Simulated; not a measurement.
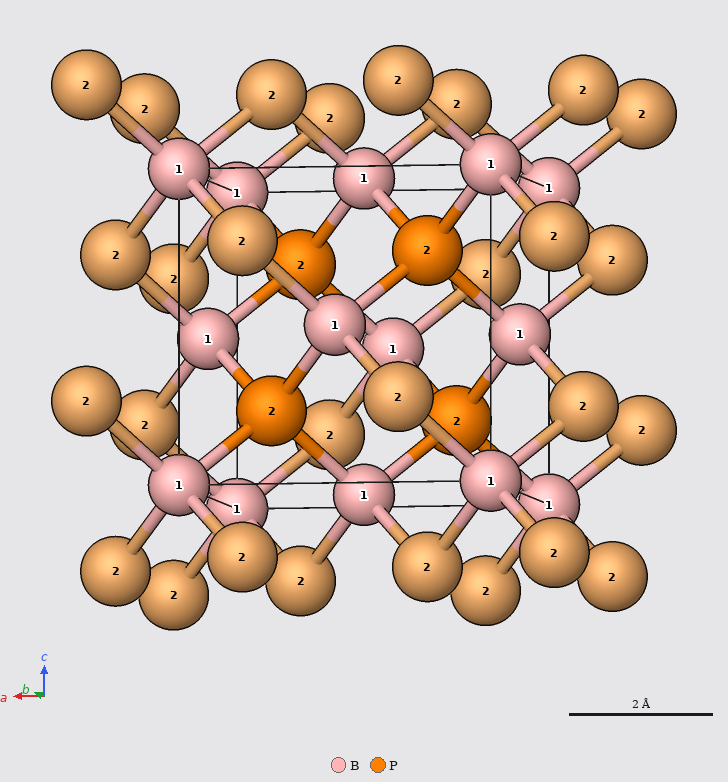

The input geometry (ball-and-stick view of the cell 4 times as large as that of the calculation, set on its symmetry axes, seen at an oblique angle; neighbours outside the cell are drawn fainter; atoms are numbered from 1 in the order of the input).

Phonon calculation, with input and output: BP

- system: BP (F-43m, 2 atoms in the cell)
- method: DFT PBE, scalar-relativistic, plane waves, PAW, no spin polarisation

The structure derives from an entry of the Crystallography Open Database. It belongs to a series of runs on one base structure; here: zone-centre phonons at 12 GPa. Figures and captions count atoms from 1; the log counts them from 0 in places.

**Output**
```
Engine: dft, aarch64-unknown-linux-gnu
Pseudopotentials: kind: paw
Pseudopotential: B, paw, valence charge 3, recommended cutoff 420 eV (normal), B.paw
Pseudopotential: P, paw, valence charge 5, recommended cutoff 420 eV (normal), P.paw
Functional definition: PBE
  parameter kappa = 0.804
  parameter beta = 0.06672455060314922
  exchange = pbe_x(kappa = kappa, mu = beta*pi^2/3)
  correlation = pbe_c(beta = beta)
Crystal: 2 atoms, lattice volume = 22.035 Å³
Basis set: ecut = 420 eV, 411 PW (Γ), exchange–correlation on 48×48×48 points (8 copies of the dense FFT grid, shifted against one another)
Bands: 8, of which v1, the nominal top of the filled ones, is band 4 counted from 1 (3 counted from 0)
Symmetry: 24 space group operations
k-points: 171 of 1000 (irreducible under 4 space group operations, time reversal used)
Non-local potential: B, projectors of the file, l = 0: 2, l = 1: 2, l = 2: 1
Non-local potential: P, projectors of the file, l = 0: 2, l = 1: 2, l = 2: 2
PAW form: soft (Blöchl's): semilocal exchange-correlation on the pseudo side does not see the compensation charge
PAW one-centre angular grid: B, 110 points (default); XC on 64 Gauss nodes
PAW one-centre angular grid: P, 110 points (default); XC on 64 Gauss nodes
Initial density: superposition of atomic densities (neutral atoms: chi_scale 0, normalization atom), corrected by the library's trained network
Initial wavefunctions: pseudopotential atomic-orbital guess
Functional: x = pbe(κ = 0.804, μ = 0.2195149727645171), c = pbe(β = 0.06672455060314922)
SCF iter   1: F=—  HF=-912.393914 eV  |F-HF|=—  |Δ(HF+E_count)|=         —  Δρ=1.70e-3  dr2=4.73e-4  ethr=1.77e-3  ⟨swp⟩=4.8  Hψ=9935  notcnv=0  defer=319
preconditioner: auto → none  [insulator: Δε(μ)=1.156 eV  Ē_g=13.241 eV  n_scr=0 (ndim 8)  ℏωp=22.4 eV  f_vac=0.000  ε∞_Penn≈3.9]
SCF iter   2: F=—  HF=-912.394026 eV  |F-HF|=—  |Δ(HF+E_count)|=   1.12e-4  Δρ=8.85e-4  dr2=1.43e-4  ethr=5.91e-6  ⟨swp⟩=2.2  Hψ=3694  notcnv=0  defer=331
SCF iter   3: F=—  HF=-912.394016 eV  |F-HF|=—  |Δ(HF+E_count)|=   9.38e-6  Δρ=3.94e-4  dr2=1.38e-5  ethr=1.79e-6  ⟨swp⟩=2.0  Hψ=2028  notcnv=0  defer=325
SCF iter   4: F=—  HF=-912.394037 eV  |F-HF|=—  |Δ(HF+E_count)|=   2.10e-5  Δρ=9.45e-5  dr2=1.90e-6  ethr=1.72e-7  ⟨swp⟩=2.0  Hψ=2052  notcnv=0  defer=283
SCF iter   5: F=—  HF=-912.394037 eV  |F-HF|=—  |Δ(HF+E_count)|=   5.21e-7  Δρ=7.78e-6  dr2=1.34e-8  ethr=2.37e-8  ⟨swp⟩=2.3  Hψ=1974  notcnv=0  defer=269
SCF iter   6: F=—  HF=-912.394037 eV  |F-HF|=—  |Δ(HF+E_count)|=   3.70e-7  Δρ=2.58e-6  dr2=1.70e-9  ethr=1.67e-10  ⟨swp⟩=2.7  Hψ=2059  notcnv=0  defer=266
SCF iter   7: F=-912.394037 eV  HF=-912.394037 eV  |F-HF|=5.34e-12  |Δ(HF+E_count)|=  3.32e-10  Δρ=1.89e-7  dr2=8.60e-12  ethr=1.25e-12  ⟨swp⟩=8.4  Hψ=9839  notcnv=0
SCF 1 converged in 7 iterations: F = -912.394037 eV  dr2 = 8.60e-12
  greatest PAW one-centre occupation: 0.777 electrons in one spin orbital (limit 2), on the P atom at site 1 (counted from 0), in its partial waves of l = 0
NSCF: frozen V_eff on 2 k-points
DFPT response loops at Γ: preconditioner auto → none (the input reference at scf.mixing.eps_inf says where Resta's filter doesn't serve); β = 0.50; Broyden in place of MSR1
── the response to a field inside a basis, on 10×10×10 k-points: an SCF that follows is theirs, and a resumed run solves both again ──
Bands: 5, of which v1, the nominal top of the filled ones, is band 4 counted from 1 (3 counted from 0)
k-points: 110 of 1000 (irreducible under 6 space group operations, time reversal used)
Initial density: handed on by an earlier stage of this run
Initial wavefunctions: pseudopotential atomic-orbital guess (no wavefunctions were taken with the density)
Eigensolver: Dense (110 Hₖ)
SCF iter   1: F=—  HF=-912.394859 eV  |F-HF|=—  |Δ(HF+E_count)|=         —  Δρ=1.68e-4  dr2=7.75e-7  ethr=1.00e-1
preconditioner: auto → none  [insulator: Δε(μ)=1.383 eV  Ē_g=10.158 eV  n_scr=0 (ndim 8)  ℏωp=22.4 eV  f_vac=0.000  ε∞_Penn≈5.9]
SCF iter   2: F=—  HF=-912.394862 eV  |F-HF|=—  |Δ(HF+E_count)|=   2.40e-6  Δρ=8.72e-5  dr2=2.21e-7  ethr=9.68e-9
SCF iter   3: F=-912.394862 eV  HF=-912.394862 eV  |F-HF|=2.23e-8  |Δ(HF+E_count)|=   8.66e-7  Δρ=1.04e-5  dr2=2.97e-8  ethr=2.76e-9
SCF 1 converged in 3 iterations: F = -912.394862 eV  dr2 = 2.97e-8
DFPT response loops at Γ: mixed as the last ones told, above
SCF converged after 7 iterations
Free energy (F): -912.394037 eV
Harris-Foulkes:  -912.394037 eV  (|F-HF|=5.34e-12)
Internal energy: -912.394037 eV  (E = F + TS)
E sigma→0 (E₀):  -912.394037 eV
Fermi energy:    10.081176 eV
--- Per-component energies (eV) ---
  E_band       = 26.869085
  E_kinetic    = 124.701560
  E_local      = -63.766538  (includes V_loc(G=0)·N_el)
  E_nonlocal   = 45.436029
  E_hartree    = 16.335097
  E_xc         = -95.859589
  E_vxc        = -101.831272  (∫ρ·V_xc dr)
  E_paw        = -648.122371  (= ΣΔE_a)
  E_vpaw       = -10.340884  (= ΣTr[D̂ρ^β])
  E_aug_tail   = 0.000000  (compensation charges beyond the density's cutoff)
  E_ewald      = -291.118226
  E_smearing   = -0.000000  (= −TS)
  E_closure    = 0.000000  (closes the sum)
  Σ components = -912.394037   (vs F -912.394037, Δ=0.00e0)
--- Band table (eV; the first three rows and the last of 171) ---
  k-point 0: bands = ["-5.9073", "10.0812", "10.0812", "10.0812", "13.5790", "13.5790", "13.5790", "18.3594"]
  k-point 1: bands = ["-5.7184", "8.7383", "9.7720", "9.7720", "14.0066", "14.0066", "14.0681", "18.8174"]
  k-point 2: bands = ["-5.1582", "6.3097", "9.1894", "9.1894", "14.3633", "14.7445", "14.7445", "19.8060"]
  k-point 170: bands = ["-0.7596", "1.8325", "3.8571", "5.1303", "14.9719", "16.4886", "18.1471", "18.7654"]
--- Phonons (Γ-DFPT): 2 representative perturbations + reference, on 171 of 1000 k-points (Σ response iterations 6) ---
  k mesh reduced under 4 symmetry operations, with k and −k counted as one. Each operation leaves every solved perturbation unchanged. A smaller set is not considered because the run solves the response to a homogeneous field
  ASR residual: 6.736e-5 → 0.000e0 eV/Å²; symmetrization residual: 3.334e-7 eV/Å²
  ASR residual per site (eV/Å²): 6.74e-5 2.08e-5
  Γ frequencies (cm⁻¹): 0.00 0.00 0.00 853.53 853.53 853.53
  ε∞ (high-frequency dielectric tensor):
        9.138520    -0.000000    -0.000000
       -0.000000     9.138520     0.000000
       -0.000000     0.000000     9.138520
  ε⁰ (static dielectric tensor: ions relaxed, cell fixed):
        9.329563    -0.000000    -0.000000
       -0.000000     9.329563     0.000000
       -0.000000     0.000000     9.329563
  ε⁰ − ε∞ (ionic part):
        0.191043     0.000000     0.000000
        0.000000     0.191043     0.000000
        0.000000     0.000000     0.191043
  softest optical mode at Γ: 853.53 cm⁻¹; the repairs (sum rule, projections) moved no ω² at Γ by more than (1.32 cm⁻¹)²
  Born effective charges Z* (e; rows j = field, columns β = displacement):
    site 0:
        -0.70669   -0.00000   -0.00000
        -0.00000   -0.70669   -0.00000
        -0.00000   -0.00000   -0.70669
    site 1:
         0.70669    0.00000    0.00000
         0.00000    0.70669    0.00000
         0.00000    0.00000    0.70669
  Z* charge neutrality: 8.190e-5 e pre-enforcement
  solved inside a basis spanned on kpoints, on 10×10×10 k-points, its susceptibility summed on 14×14×14: ε∞ is read to err by 2.7e-2, Z* by 5.4e-3 e (field_mesh: kpoints solves on kpoints); Z* is corrected for what the basis lacks
  optical modes at Γ without the LO–TO term, one row a degenerate level:
      ω (cm⁻¹)  modes    IR ((D/Å)²/amu)
        853.53      3             4.3135
  optical modes at Γ + LO–TO along q̂ = [1.0000, 0.0000, 0.0000]:
      ω (cm⁻¹)  modes    IR ((D/Å)²/amu)
        853.53      2             2.8757
        862.40      1             1.4378
  optical modes at Γ + LO–TO along q̂ = [0.0000, 1.0000, 0.0000]:
      ω (cm⁻¹)  modes    IR ((D/Å)²/amu)
        853.53      2             2.8757
        862.40      1             1.4378
  optical modes at Γ + LO–TO along q̂ = [0.0000, 0.0000, 1.0000]:
      ω (cm⁻¹)  modes    IR ((D/Å)²/amu)
        853.53      2             2.8757
        862.40      1             1.4378
```

**File optical_modes.tsv**
```
# format = dft-optical-modes/1
# cell_volume_ang3 = 2.2034587504965486e1
# eps_inf = 9.138520359865453e0 -9.25185853854297e-18 -2.833381677428785e-17 -9.25185853854297e-18 9.138520359865453e0 1.2027416100105862e-16 -2.833381677428785e-17 1.2027416100105862e-16 9.138520359865453e0
# One row of degenerate optical modes each, rigid motions of the cell and of its bodies left out; wavenumber_inv_cm is that of the modes' mean omega^2, negative where that is. nan stands for what is not given.
# A row whose q is 0 0 0 is without the LO-TO term; the others hold that term of the approach to the zone centre along q, a Cartesian unit vector.
# oscillator_strength: the sum of Re conj(p) p^T over the row's modes, p that of Z* e/sqrt(mass) over the atoms, about the cell's centre of mass, e the mode's unit eigenvector; ir_intensity: its trace, 23.0708 in its unit to 1 in that of the other. The rows at q 0 0 0 hold the undamped dielectric function at nu cm^-1, of a cell of V A^3: eps_inf + (4.92064e7/V) sum oscillator_strength/(nu_row |nu_row| - nu^2). That is of the vibrations: a cell of net charge Q e and mass M amu holds -(4.92064e7/V) Q^2/(M nu^2) besides, of its free fall, and where the turns of a body are left out the sum lacks their strength.
# q_x	q_y	q_z	wavenumber_inv_cm	degeneracy	ir_intensity[(D/angstrom)^2/amu]	oscillator_strength_xx[e^2/amu]	oscillator_strength_xy[e^2/amu]	oscillator_strength_xz[e^2/amu]	oscillator_strength_yy[e^2/amu]	oscillator_strength_yz[e^2/amu]	oscillator_strength_zz[e^2/amu]
0e0	0e0	0e0	8.535280832398806e2	3	4.313525792963071e0	6.2323086205361276e-2	2.6521373279297217e-18	7.008821682680432e-19	6.2323086205361256e-2	3.469446951953614e-18	6.232308620536122e-2
1e0	0e0	0e0	8.535280832398806e2	2	2.8756838619753795e0	6.803109272869434e-35	2.039898776225351e-18	2.805719863593972e-19	6.232308620536126e-2	6.938893903907228e-18	6.232308620536122e-2
1e0	0e0	0e0	8.624035251523171e2	1	1.4378419309876906e0	6.2323086205361276e-2	6.122385517043714e-19	4.203101819086461e-19	6.014401195697228e-36	4.1289690980709785e-36	2.8345940448770994e-36
0e0	1e0	0e0	8.535280832398806e2	2	2.87568386197538e0	6.2323086205361276e-2	6.122385517043691e-19	7.008821682680259e-19	4.384354837398351e-30	-5.227295186327491e-16	6.232308620536122e-2
0e0	1e0	0e0	8.624035251523171e2	1	1.4378419309876898e0	6.676798712332916e-35	2.0398987762253527e-18	1.7229634874805686e-32	6.2323086205361235e-2	5.264006391417077e-16	4.4461474833857235e-30
0e0	0e0	1e0	8.535280832398806e2	2	2.8756838619753804e0	6.2323086205361276e-2	2.6521373279297175e-18	4.2031018190861917e-19	6.2323086205361235e-2	-8.225754896565921e-16	1.0856821348911718e-29
0e0	0e0	1e0	8.624035251523171e2	1	1.4378419309876893e0	1.2631056053655638e-36	3.781974928385814e-33	2.8057198635942434e-19	1.1323941797249215e-29	8.400851152201519e-16	6.232308620536122e-2
```

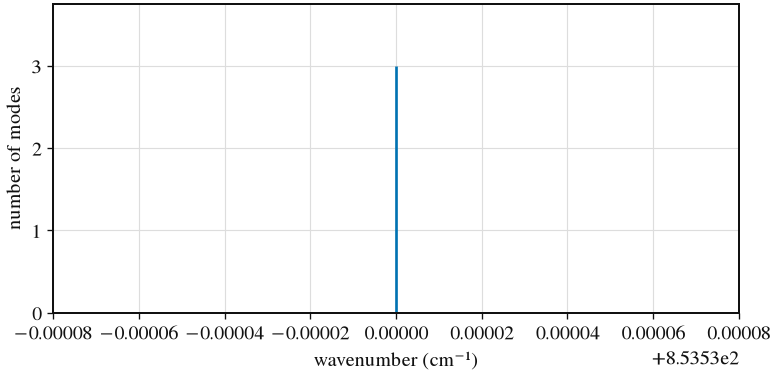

Optical phonons at the zone centre (no LO–TO term); neighbouring modes closer than 3 cm⁻¹ are counted in one stick. 3 modes from 854 to 854 cm⁻¹, none imaginary.

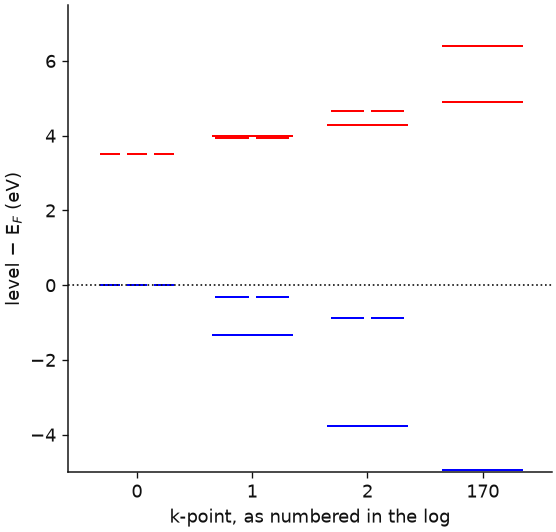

Kohn–Sham levels near the Fermi level (dotted) at the few k-points that the log prints; levels within 0.02 eV of each other stand side by side. Among these points the highest filled and lowest empty levels are 3.50 eV apart; the gap on the full mesh, 1.16 eV, has an edge at a point that isn't printed.

The run was set up as follows.

**The input**
```yaml
crystal:
  lattice:
    - [0.0, 2.225144964, 2.225144964]
    - [2.225144964, 0.0, 2.225144964]
    - [2.225144964, 2.225144964, 0.0]
  atoms:
    - { symbol: B, position: [0.0, 0.0, 0.0] }
    - { symbol: P, position: [0.75, 0.75, 0.75] }
basis:
  ecutwfc: 420
kpoints:
  mp_grid: { grid: [10, 10, 10] }
hamiltonian:
  xc: pbe
scf:
  occupations: { method: fixed }
output:
  eigenvalues: true
phonons:
  method: dfpt
  dielectric: true
  rigid_motions: translations
  eigenvectors: true
```

Command:
```bash
dft run input.yaml --threads 1 --pin off --max-ram 3072MiB --backend cpu --events-out ev --progress --plain --runs-dir out
```

**Results in brief**

- outcome: converged
- space group (tolerance 0.01 Å): F-43m (216)
- electrons treated: 8
- free energy: −912.3940 eV
- Fermi energy: 10.081 eV
- gap on the k-point mesh: 1.16 eV
- ε∞ (xx, yy, zz): 9.14, 9.14, 9.14
- Born charges (mean of the diagonal): B1 (−0.71 e); P2 (0.71 e)
- hardware: 1 thread of Arm Neoverse V1, 112 GiB of memory available, shared host
- wall time: 32 s
- peak memory: 0.43 GiB
